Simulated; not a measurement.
# Band-structure calculation, with input and output: LaGe$_{3}$Ir

System: LaGe$_{3}$Ir (5 atoms in the cell).
Method: DFT PBE, scalar-relativistic, plane waves, PAW, no spin polarisation.

The structure derives from a Materials Project entry. Figures and captions count atoms from 1; the log counts them from 0 in places.

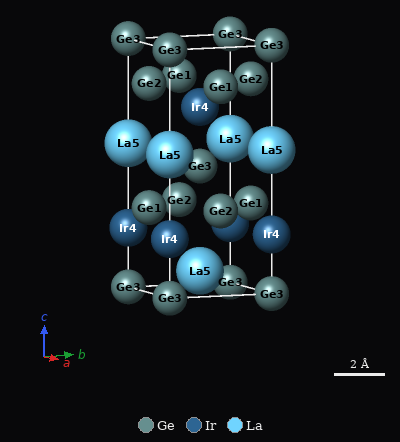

**Figure 1.** The structure (spheres-only view of the cell 2 times as large as that of the calculation, set on its symmetry axes, seen slightly off an axis; atoms are numbered from 1 in the order of the input). An atom can appear more than once, as a periodic image.

## Input file
```yaml
crystal:
  lattice:
    - [-2.2376789761, 2.2376789761, 5.0845139404]
    - [2.2376789761, -2.2376789761, 5.0845139404]
    - [2.2376789761, 2.2376789761, -5.0845139404]
  atoms:
    - { symbol: Ge, position: [0.342515181, 0.842515181, 0.5] }
    - { symbol: Ge, position: [0.842515181, 0.342515181, 0.5] }
    - { symbol: Ge, position: [0.0005048994, 0.0005048994, 0.0] }
    - { symbol: Ir, position: [0.2385580152, 0.2385580152, 0.0] }
    - { symbol: La, position: [0.5789442134, 0.5789442134, 0.0] }
basis:
  ecutwfc: 420
  ecutrho_ratio: 4
kpoints:
  mp_grid: { grid: [10, 10, 10] }
  band_path:
    path:
      - [[0.0, 0.0, 0.0], [0.0, 0.0, 0.5], [0.25, 0.25, 0.25], [0.0, 0.5, 0.0], [0.0, 0.0, 0.0], [0.5, 0.5, -0.5], [0.29842133, 0.70157867, -0.29842133]]
      - [[-0.29842133, 0.29842133, 0.29842133], [0.0, 0.0, 0.0]]
      - [[0.0, 0.0, 0.5], [-0.09684265, 0.09684265, 0.5]]
      - [[0.5, 0.5, -0.09684265], [0.5, 0.5, -0.5]]
    npoints: 14
hamiltonian:
  xc: pbe
scf:
  occupations: { method: gaussian, width: 0.05 }
  n_extra_bands: 20
output:
  forces: true
  stress: true
  eigenvalues: true
  populations: true
  hubbard: { sites: [{ species: La, l: f }] }
  dos: { projected: true, de: 0.02, nscf_kmesh: { grid: [15, 15, 15] } }
  bader: true
  write_density: true
  write_potential: true
  elf: true
  volumetric_format: npy
```

Hardware: 4 threads of Arm Neoverse V1, 24 GiB of memory available, shared host.

Command:
```bash
dft run input.yaml --threads 4 --pin off --max-ram 7168MiB --backend cpu --events-out ev --progress --plain --runs-dir out
```

## Log
```
La: projections on atomic orbitals take those of the free atom [Kr 4d10] 4f0 5s2 5p6 5d1 6s2, of charge +0.00 (hamiltonian.pseudopotentials.projection_atoms); the dataset's partial waves leave at most 1.9e-5 of an orbital's norm unspanned inside its sphere
scf.n_extra_bands = 20 over 35 filled bands (N_el = 70.0): the run solves 55 bands
Engine: dft, aarch64-unknown-linux-gnu
Pseudopotentials: kind: paw
Pseudopotential: Ge, paw, valence charge 14, recommended cutoff 420 eV (normal), Ge.paw
Pseudopotential: Ir, paw, valence charge 17, recommended cutoff 420 eV (normal), Ir.paw
Pseudopotential: La, paw, valence charge 11, recommended cutoff 420 eV (normal), La.paw
Functional definition: PBE
  parameter kappa = 0.804
  parameter beta = 0.06672455060314922
  exchange = pbe_x(kappa = kappa, mu = beta*pi^2/3)
  correlation = pbe_c(beta = beta)
Crystal: 5 atoms, lattice volume = 101.837 Å³
Basis set: ecut = 420 eV, 1985 PW (Γ), exchange–correlation on 90×90×90 points (8 copies of the dense FFT grid, shifted against one another)
Bands: 55, of which v1, the nominal top of the filled ones, is band 35 counted from 1 (34 counted from 0)
Symmetry: 8 space group operations
Space group: I4mm (ITA 107), of the structure as read, at distance tolerance 4.7e-5 Å
k-points: 102 of 1000 (time reversal used)
Non-local potential: Ge, projectors of the file, l = 0: 2, l = 1: 2, l = 2: 3, l = 3: 1
Non-local potential: Ir, projectors of the file, l = 0: 3, l = 1: 2, l = 2: 2, l = 3: 1
Non-local potential: La, projectors of the file, l = 0: 3, l = 1: 2, l = 2: 2, l = 3: 3
PAW form: soft (Blöchl's): semilocal exchange-correlation on the pseudo side does not see the compensation charge
PAW one-centre angular grid: Ge, 590 points (default); XC on 64 Gauss nodes
PAW one-centre angular grid: Ir, 590 points (default); XC on 64 Gauss nodes
PAW one-centre angular grid: La, 590 points (default); XC on 64 Gauss nodes
Initial density: superposition of atomic densities (neutral atoms: chi_scale 0, normalization atom), corrected by the library's trained network
Initial wavefunctions: pseudopotential atomic-orbital guess
Functional: x = pbe(κ = 0.804, μ = 0.2195149727645171), c = pbe(β = 0.06672455060314922)
SCF iter   1: F=—  HF=-31073.964699 eV  |F-HF|=—  |Δ(HF+E_count)|=         —  Δρ=3.25e-3  dr2=8.87e-3  ethr=1.77e-3  ⟨swp⟩=5.6  Hψ=20462  notcnv=0  defer=282
preconditioner: auto → Kerker (q_TF=auto, 2.563 Å⁻¹)  [metal: Δε(μ)=0.022 eV  Ē_g=19.382 eV  σ=0.050 eV  W_gap=0.24  n_scr=32 (ndim 8)  ℏωp=28.5 eV  f_vac=0.000  D(μ)=1.43/eV (n_scr^D=10)]
SCF iter   2: F=—  HF=-31073.966239 eV  |F-HF|=—  |Δ(HF+E_count)|=   1.54e-3  Δρ=1.94e-3  dr2=3.57e-3  ethr=1.27e-5  ⟨swp⟩=2.0  Hψ=9687  notcnv=0  defer=414
SCF iter   3: F=—  HF=-31073.966645 eV  |F-HF|=—  |Δ(HF+E_count)|=   4.06e-4  Δρ=2.78e-4  dr2=1.34e-4  ethr=5.10e-6  ⟨swp⟩=2.0  Hψ=5820  notcnv=0  defer=414
SCF iter   4: F=—  HF=-31073.966640 eV  |F-HF|=—  |Δ(HF+E_count)|=   4.31e-6  Δρ=1.25e-4  dr2=1.47e-5  ethr=1.91e-7  ⟨swp⟩=2.1  Hψ=6738  notcnv=0  defer=414
SCF iter   5: F=—  HF=-31073.966651 eV  |F-HF|=—  |Δ(HF+E_count)|=   1.06e-5  Δρ=4.99e-5  dr2=2.72e-6  ethr=2.11e-8  ⟨swp⟩=2.0  Hψ=7577  notcnv=0  defer=414
SCF iter   6: F=—  HF=-31073.966650 eV  |F-HF|=—  |Δ(HF+E_count)|=   1.27e-6  Δρ=1.88e-5  dr2=5.24e-7  ethr=3.89e-9  ⟨swp⟩=2.4  Hψ=7599  notcnv=0  defer=414
SCF iter   7: F=-31073.966650 eV  HF=-31073.966650 eV  |F-HF|=2.57e-8  |Δ(HF+E_count)|=   1.45e-8  Δρ=5.19e-6  dr2=4.55e-8  ethr=1.43e-10  ⟨swp⟩=12.0  Hψ=38902  notcnv=0
SCF 1 converged in 7 iterations: F = -31073.966650 eV  dr2 = 4.55e-8
  greatest PAW one-centre occupation: 1.000 electrons in one spin orbital (limit 2), on the Ir atom at site 3 (counted from 0), in its partial waves of l = 0
```

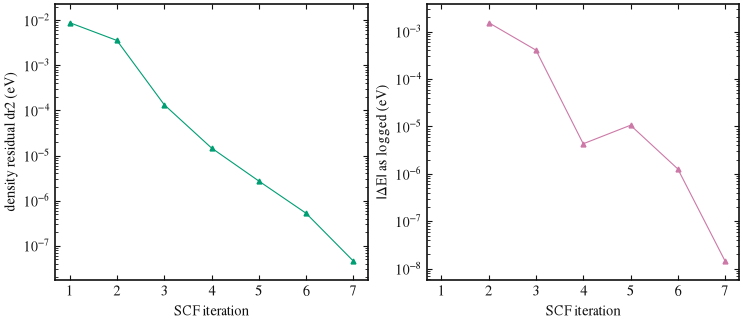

**Figure 2.** Convergence of the self-consistent field: density residual dr2 and size of the energy change against the SCF iteration. The residual falls at every step.

```
NSCF: frozen V_eff on 130 k-points
NSCF: frozen V_eff on 288 k-points
SCF converged after 7 iterations
Free energy (F): -31073.966650 eV
Harris-Foulkes:  -31073.966650 eV  (|F-HF|=2.57e-8)
Internal energy: -31073.964883 eV  (E = F + TS)
E sigma→0 (E₀):  -31073.965766 eV
Entropy (-TS):   -0.001766 eV (-0.353 meV/atom)
Fermi energy:    13.822296 eV
--- Per-component energies (eV) ---
  E_band       = -520.357833
  E_kinetic    = 1150.013395
  E_local      = -9060.329833  (includes V_loc(G=0)·N_el)
  E_nonlocal   = 1423.078773
  E_hartree    = 3921.342074
  E_xc         = -635.572831
  E_vxc        = -643.640069  (∫ρ·V_xc dr)
  E_paw        = -20698.763376  (= ΣΔE_a)
  E_vpaw       = -1232.160257  (= ΣTr[D̂ρ^β])
  E_aug_tail   = 0.001117  (compensation charges beyond the density's cutoff)
  E_ewald      = -7173.734202
  E_smearing   = -0.001766  (= −TS)
  E_closure    = -0.000000  (closes the sum)
  Σ components = -31073.966650   (vs F -31073.966650, Δ=0.00e0)
--- Forces (eV/Å), atoms counted from 1 ---
  atom   1  Ge     0.00000000     0.00000000     0.00041808
  atom   2  Ge    -0.00000000     0.00000000     0.00041808
  atom   3  Ge     0.00000000    -0.00000000     0.00079013
  atom   4  Ir     0.00000000     0.00000000    -0.00170794
  atom   5  La    -0.00000000     0.00000000    -0.00004235
  max |Σ_I F_I| component: 1.24e-4 eV/Å
--- Stress (GPa, compression-positive) ---
        0.001127       0.000000       0.000000
        0.000000       0.001127       0.000000
        0.000000       0.000000      -0.003990
  P = ⅓ Tr σ = -0.0006 GPa (-0.006 kbar)
--- Band table (eV; the first three rows and the last of 102) ---
  k-point 0: bands = ["-78.2306", "-35.1687", "-35.1687", "-35.1391", "-19.0516", "-10.8976", "-10.8790", "-10.8609", "-10.8583", "-10.8583", "-10.7829", "-10.7710", "-10.7566", "-10.7566", "-10.7490", "-10.6762", "-10.6570", "-10.6255", "-10.6143", "-10.6143", "-2.8820", "-2.7354", "-2.7354", "1.8145", "6.3692", "6.3883", "9.0069", "9.0069", "9.8423", "10.6616", "11.0897", "11.2013", "12.3704", "12.3704", "13.7516", "13.7516", "15.0182", "15.0684", "15.5997", "15.6197", "15.6197", "15.7509", "15.7746", "16.1579", "16.1579", "16.5136", "17.7549", "17.7549", "18.0417", "18.8439", "19.2156", "19.2156", "19.8672", "21.4828", "22.5993"]
  k-point 1: bands = ["-78.2306", "-35.1688", "-35.1688", "-35.1390", "-19.0498", "-10.8961", "-10.8746", "-10.8630", "-10.8577", "-10.8576", "-10.7875", "-10.7693", "-10.7595", "-10.7567", "-10.7488", "-10.6760", "-10.6567", "-10.6265", "-10.6145", "-10.6144", "-2.8775", "-2.7644", "-2.7527", "1.9881", "6.1425", "6.3709", "8.7284", "9.1127", "10.1172", "10.9592", "11.0052", "11.1460", "12.4401", "12.5699", "12.8542", "13.4861", "15.2338", "15.2952", "15.5985", "15.5989", "15.6264", "15.7640", "15.7924", "15.9458", "16.3318", "17.0687", "17.3552", "17.6829", "17.8845", "19.1033", "19.3356", "19.7197", "19.7617", "21.5622", "22.3313"]
  k-point 2: bands = ["-78.2306", "-35.1691", "-35.1691", "-35.1389", "-19.0453", "-10.8927", "-10.8682", "-10.8626", "-10.8564", "-10.8563", "-10.8000", "-10.7665", "-10.7642", "-10.7568", "-10.7483", "-10.6755", "-10.6551", "-10.6283", "-10.6156", "-10.6149", "-2.8729", "-2.8212", "-2.7977", "2.4650", "5.6489", "6.2940", "8.4587", "9.3678", "10.1580", "10.5910", "11.0714", "11.5957", "11.9738", "12.3747", "12.8348", "13.5833", "15.2865", "15.5161", "15.5407", "15.6157", "15.6545", "15.7735", "15.8463", "15.9354", "16.5024", "16.8534", "17.2623", "17.5601", "18.1292", "19.2243", "19.4947", "19.9206", "20.6568", "21.6386", "21.8640"]
  k-point 101: bands = ["-78.2306", "-35.1687", "-35.1687", "-35.1392", "-19.0502", "-10.8985", "-10.8788", "-10.8607", "-10.8583", "-10.8583", "-10.7829", "-10.7686", "-10.7565", "-10.7565", "-10.7502", "-10.6764", "-10.6565", "-10.6263", "-10.6142", "-10.6142", "-3.0066", "-2.7422", "-2.7422", "2.6163", "5.0616", "6.2052", "9.4333", "9.4444", "9.4444", "11.1339", "11.3987", "11.3987", "11.6462", "13.5091", "14.6302", "14.6302", "14.7682", "15.1176", "15.5613", "15.5811", "15.6987", "15.6987", "15.8657", "15.8657", "15.8702", "16.3267", "16.5249", "17.0626", "17.0626", "17.9356", "18.4872", "19.0947", "19.0947", "21.3612", "22.6219"]
--- Löwdin populations: 5 sites ---
  site symbol       q [e]
     0     Ge     14.1069
     1     Ge     14.1069
     2     Ge     14.1713
     3     Ir     16.6521
     4     La     10.7404
  spilling = 0.003176 (of n_electrons = 70.000000)
--- Bader charges: 5 sites ---
  site symbol  charge [e]  shift [e]
     0     Ge      0.0176     0.0008
     1     Ge      0.0176     0.0008
     2     Ge     -0.3396     0.0001
     3     Ir     -1.2022     0.0017
     4     La      1.5067     0.0000
  estimated error of the sums over rays = 1.1e-3 e
--- Occupation matrices: 1 shell (Löwdin-built; ε = 2.00e-2, provisional) ---
  La4 f_4F: site group C4v (4mm)
  La4 f_4F -      Tr n = 0.1253  λ = 0.009 0.009 0.020 0.020 0.020 0.021 0.026  [7× z3 0.14 E(0.57)]
  Tr n, λ and their labels are of the run-group-symmetrised matrices; stabiliser: 16 of 16 elements of G0×{1,Θ} (closed), max defect 1.2e-16 at τ = 4.2e-3
```

## File bader_charges.tsv
```
# site	symbol	x_ang	y_ang	z_ang	partial_charge_e	electrons	volume_ang3	relative_density_drop	shared_charge_e	partial_wave_shift_e
# quadrature_error_electrons = 1.1e-3
0	Ge	2.2377	0.0000	3.4830	0.01756	31.98244	18.00	-	0.01756	0.00080
1	Ge	0.0000	2.2377	3.4830	0.01756	31.98244	18.00	-	0.01756	0.00080
2	Ge	0.0000	0.0000	0.0051	-0.33963	32.33963	19.93	-	-0.33963	0.00013
3	Ir	0.0000	0.0000	2.4259	-1.20219	78.20219	23.67	-	-1.20219	0.00172
4	La	0.0000	0.0000	5.8873	1.50670	55.49330	22.24	-	1.50670	0.00000
```

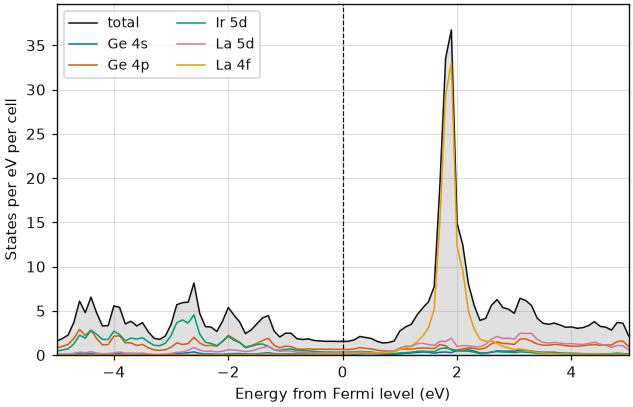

**Figure 3.** Density of states (projected on Löwdin-orthogonalised atomic shells), with energies from the Fermi level. There are states at the Fermi level: a metal at this level of theory.

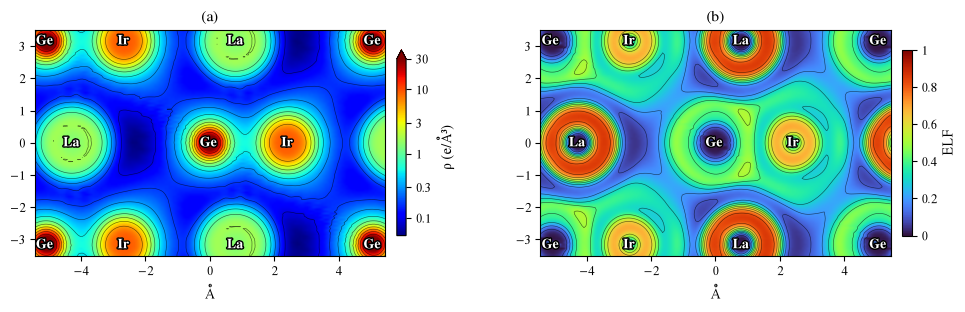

**Figure 4.** (a) valence electron density; (b) electron localisation function on the (11̄0) plane of the conventional cell. Atoms in the plane: Ge, Ir and La. Ge–Ir (2.42 Å): ρ at the midpoint is about 0.61 e/Å³; the ELF is about 0.40 at the midpoint; no shared electron pair. Away from the nuclei the density in this plane falls to 0.05 e/Å³ at its lowest. The strong features right at Ir and La lie inside the PAW spheres (semicore, d or f shells) and say nothing about bonding. The plotted fields are those of the smooth pseudo-waves, so they aren't physical inside the PAW spheres.

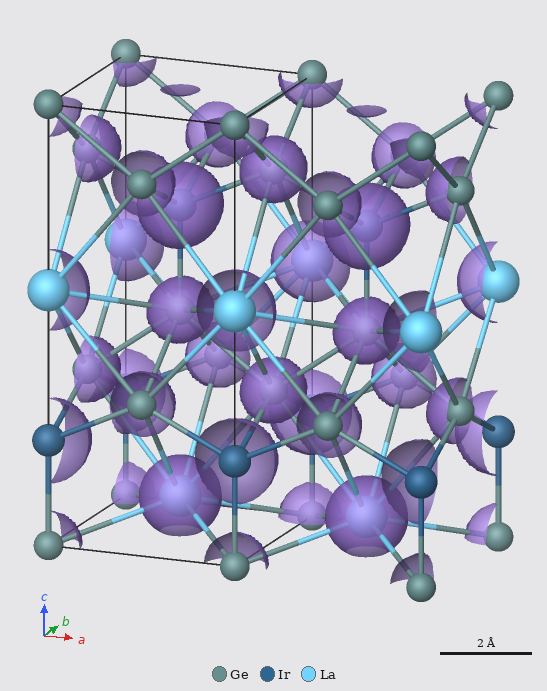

**Figure 5.** Isosurface of the valence electron density at 1 e/Å³ (purple), seen slightly off an axis. Sticks mark near contacts. The outline is the cell set on symmetry axes. At this value the density breaks into separate islands; it holds about 65 % of the electrons treated as valence (semicore included). It is pinched off along the Ge–Ir (2.42 Å), Ge–Ge (2.75 Å), La–Ge (3.26 Å) and Ge–Ir (2.47 Å) contacts. On the grid the lowest density along these lines, outside the cores, is 0.58 e/Å³ (Ge–Ir, 2.42 Å), 0.29 e/Å³ (Ge–Ge, 2.75 Å), 0.14 e/Å³ (La–Ge, 3.26 Å) and 0.54 e/Å³ (Ge–Ir, 2.47 Å).

## Key numbers

```tsv
quantity	value
outcome	converged
space group (tolerance 0.01 Å)	I4mm (107)
electrons treated	70
free energy	−31073.9666 eV
Fermi energy	13.822 eV
gap on the k-point mesh	none (metallic)
pressure	0.00 GPa
largest force (length of the vector)	0.002 eV/Å
wall time	90 s (CPU time 6 min)
peak memory	1.2 GiB
```

## Remarks

Spin–orbit coupling is left out, which matters for Ir.
